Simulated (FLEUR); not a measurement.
# A series of single points on Zr

System: Zr (P6₃/mmc, 2 atoms in the cell).
Method: Kohn-Sham DFT of a periodic cell, PBEsol, all-electron, no spin polarisation (FLEUR MaX-R8.1 (later development tree)).

The 7 runs differ only in the geometry, by an even scaling of the cell at fixed fractional positions. The structure derives from an entry of the Crystallography Open Database.

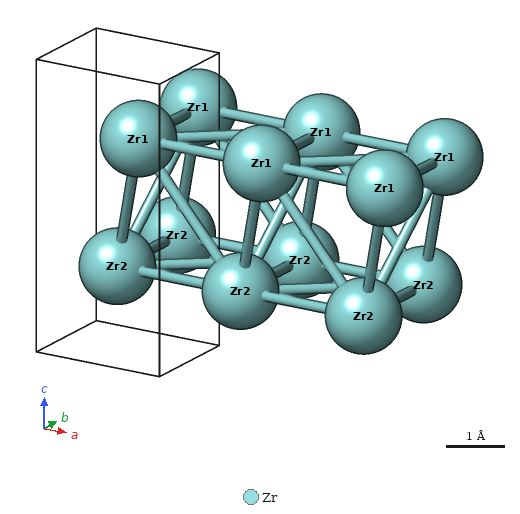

Figure 1. The structure of run 4 (ball-and-stick view of the cell of the calculation, repeated 3 × 2 × 1, seen slightly off an axis; atoms are numbered from 1 in the order of the input). An atom can appear more than once, as a periodic image.

## Input of run 4
```
<?xml version="1.0" encoding="UTF-8" standalone="no"?>
<fleurInput fleurInputVersion="0.39">
   <comment>
      Zr                                                                                                  
   </comment>
   <calculationSetup>
      <cutoffs Kmax="4.1" Gmax="12.7" GmaxXC="12.7" numbands="0"/>
      <scfLoop itmax="60" minDistance="0.00001" maxIterBroyd="15" imix="Anderson" alpha="0.05" precondParam="0.0" spinf="2.0" sdNocoIR="T"/>
      <coreElectrons ctail="T" frcor="F" kcrel="0" coretail_lmax="0"/>
      <xcFunctional name="PBEs" relativisticCorrections="F"/>
      <magnetism jspins="1"/>
      <soc l_soc="F" theta="0.0" phi="0.0" spav="F"/>
      <expertModes spex="0" secvar="F"/>
      <geometryOptimization l_f="T" forcealpha="1.0" forcemix="BFGS" epsdisp="0.0005" epsforce="0.0002"/>
      <ldaU l_linMix="F" mixParam="0.05" spinf="1.0"/>
   </calculationSetup>
   <cell>
      <bzIntegration valenceElectrons="24.0" mode="hist" fermiSmearingEnergy="0.00183747">
         <kPointListSelection listName="default-1"/>
         <!-- k-points included here -->
         <xi:include xmlns:xi="http://www.w3.org/2001/XInclude" href="kpts.xml"> </xi:include>
      </bzIntegration>
      <!-- symmetry operations included here -->
      <xi:include xmlns:xi="http://www.w3.org/2001/XInclude" href="sym.xml"> </xi:include>
      <bulkLattice scale="1.0">
         <bravaisMatrix>
            <row-1>    6.1075948347072000     0.0000000000000000     0.0000000000000000</row-1>
            <row-2>   -3.0537974173536000     5.2893322828198945     0.0000000000000000</row-2>
            <row-3>    0.0000000000000000     0.0000000000000000     9.7264203633161994</row-3>
         </bravaisMatrix>
      </bulkLattice>
   </cell>
   <atomSpecies>
      <species name="Zirconium (Zr)" element="Zr" atomicNumber="40">
         <mtSphere radius="2.66" gridPoints="879" logIncrement="0.015"/>
         <atomicCutoffs lmax="10" lnonsphr="10"/>
         <electronConfig flipSpins="F">
            <coreConfig>(1s1/2) (2s1/2) (2p1/2) (2p3/2) (3s1/2) (3p1/2) (3p3/2) (3d3/2) (3d5/2)</coreConfig>
            <valenceConfig>(4s1/2) (4p1/2) (4p3/2) (5s1/2) (4d3/2) (4d5/2)</valenceConfig>
            <stateOccupation state="(4d3/2)" spinUp="0.400000" spinDown="0.400000"/>
            <stateOccupation state="(4d5/2)" spinUp="0.600000" spinDown="0.600000"/>
         </electronConfig>
         <energyParameters s="5" p="5" d="4" f="4"/>
         <lo type="SCLO" l="0" n="4" eDeriv="0"/>
         <lo type="SCLO" l="1" n="4" eDeriv="0"/>
         <lo type="SCLO" l="1" n="4" eDeriv="1"/>
         <lo type="SCLO" l="2" n="4" eDeriv="2"/>
         <lo type="SCLO" l="3" n="4" eDeriv="2"/>
      </species>
   </atomSpecies>
   <atomGroups>
      <atomGroup species="Zirconium (Zr)">
         <relPos label="                   1">-1.000/3.000 1.000/3.000 -1.000/4.000</relPos>
         <relPos label="                   2">1.000/3.000 -1.000/3.000 1.000/4.000</relPos>
         <force calculate="T" relaxXYZ="TTT"/>
      </atomGroup>
   </atomGroups>
   <output dos="F" band="F" slice="F">
      <checks vchk="F" cdinf="F"/>
      <bandDOS minEnergy="-.5*Htr" maxEnergy="0.5*Htr" sigma="0.015" storeEVData="T"/>
      <vacuumDOS vacdos="F" integ="F" star="F" nstars="0" locx1="0.0" locy1="0.0" locx2="0.0" locy2="0.0" nstm="0" tworkf="0.0"/>
      <unfoldingBand unfoldBand="F" supercellX="1" supercellY="1" supercellZ="1"/>
      <plotting iplot="0" polar="F">
         <plot TwoD="T" vec1="  1.0  0.0  0.0" vec2="  0.0  1.0  0.0" vec3="  0.0  0.0  1.0" zero="  0.0  0.0  0.0" file="plot"/>
      </plotting>
      <chargeDensitySlicing numkpt="0" minEigenval="0.0" maxEigenval="0.0" nnne="0" pallst="F"/>
      <specialOutput eonly="F"/>
      <moessbauerParams electricFieldGradient="T" isomerShift="T" coreHyperfine="T" valenceHyperfine="T"/>
      <magneticCircularDichroism mcd="F" energyLo="-10.0" energyUp="0.0"/>
   </output>
  <!-- We include the file relax.xml here to enable relaxations (see documentation) -->
  <xi:include xmlns:xi="http://www.w3.org/2001/XInclude" href="relax.xml"> <xi:fallback/> </xi:include>
</fleurInput>
```

Command:
```bash
inpgen -f crystal.txt -profile fastHighL; fleur_MPI
```

Run 3 has the same physical settings and fractional positions; its lattice vectors (Å) are:
```
   3.210308    0.000000    0.000000
  -1.605154    2.780208    0.000000
   0.000000    0.000000    5.112455
```

## Results, with one run withheld

```tsv
run	volume per atom (Å³)	free energy per atom, from the lowest run given (meV)
1	21.884	5.02
2	22.350	0.00
3	22.815	?
4	23.281	7.95
5	23.746	19.91
6	24.212	36.62
7	24.678	57.68
```

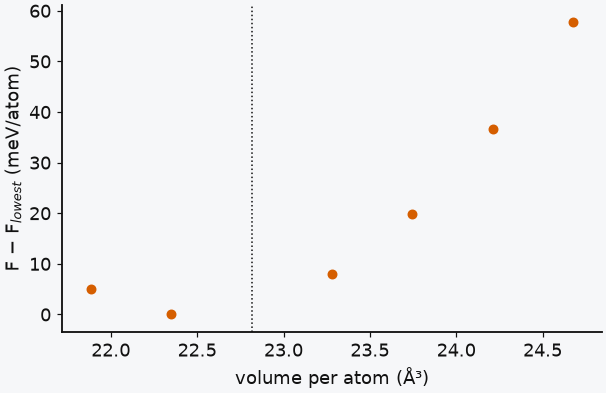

Figure 2. Free energy per atom of the runs given; the dotted line marks run 3.

What should run 3 give?

A cubic polynomial in V^(−2/3) (the Birch–Murnaghan form), fitted to the 6 runs given, misses them by under 0.01 meV per atom. With x = V^(−2/3) − 0.12250 Å⁻², it reads F = 8.841 − 6092.9 x + 1.0264e+06 x² − 2.8793e+06 x³ (meV per atom). At run 3 it gives 1.15 meV per atom, and the run itself gives 1.15. The fit has its minimum at 22.491 Å³ per atom, where V d²F/dV² gives 99.8 GPa. Cell shape and fractional positions are held, so this is the stiffness under even scaling; the relaxed bulk modulus wasn't computed.

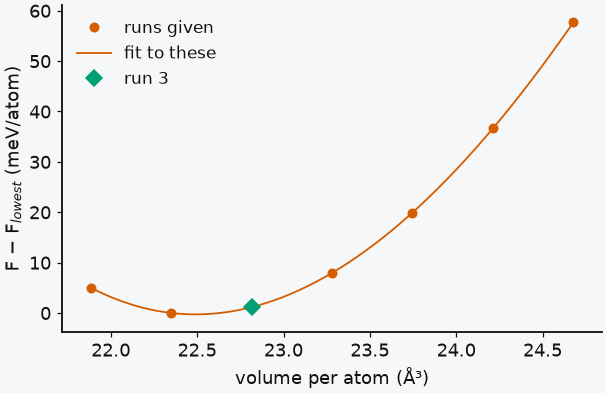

Figure 3. The fit and the withheld run.

## Output (run 3)
```
Welcome to FLEUR        (www.flapw.de)
      MaX-Release 8.1          (www.max-centre.eu)

 ========== k-point set info ==========
 Selected k-point list: default-1
 k-point list type: mesh
 9 x 9 x 5
 Number of k points: 36

 ------------Calculation Setup---------------------------
 Number of MPI-tasks      :            1
 Number of PE/node        :            1
 Number of OMP-threads    :            1
 Most efficient MPI parallelization for:
           1           2           3           4           6           9          12          18          36
 Additional eigenvalue parallelization possible
 Number of basis functions:          443
 Approximate size of matrices (H+S) per k-point:         0.003 GB
 --------------------------------------------------------

 Iteration:     1   Distance:       4.64051383 me/bohr^3

 Iteration:     2   Distance:       4.28004556 me/bohr^3

 Iteration:     3   Distance:       1.45034711 me/bohr^3

 Iteration:     4   Distance:       0.49191167 me/bohr^3

 Iteration:     5   Distance:       0.34448667 me/bohr^3

 Iteration:     6   Distance:       0.04050105 me/bohr^3

 Iteration:     7   Distance:       0.03950456 me/bohr^3

 Iteration:     8   Distance:       0.00350349 me/bohr^3

 Iteration:     9   Distance:       0.00052062 me/bohr^3

 Iteration:    10   Distance:       0.00046857 me/bohr^3

 Iteration:    11   Distance:       0.00007167 me/bohr^3

 Iteration:    12   Distance:       0.00001662 me/bohr^3

 Iteration:    13   Distance:       0.00001237 me/bohr^3

 Iteration:    14   Distance:       0.00000035 me/bohr^3

 ********************************************************************
 Run finished successfully
 Stop message:
   all done
 ********************************************************************
```

Wall times with 2 atoms in the input: PBEsol equation of state (6 runs), 50 to 57 s each; PBEsol single point, 80 s. They ran on one thread of Arm Neoverse N1. Each time covers all that its run computed. The hosts were shared with other jobs.
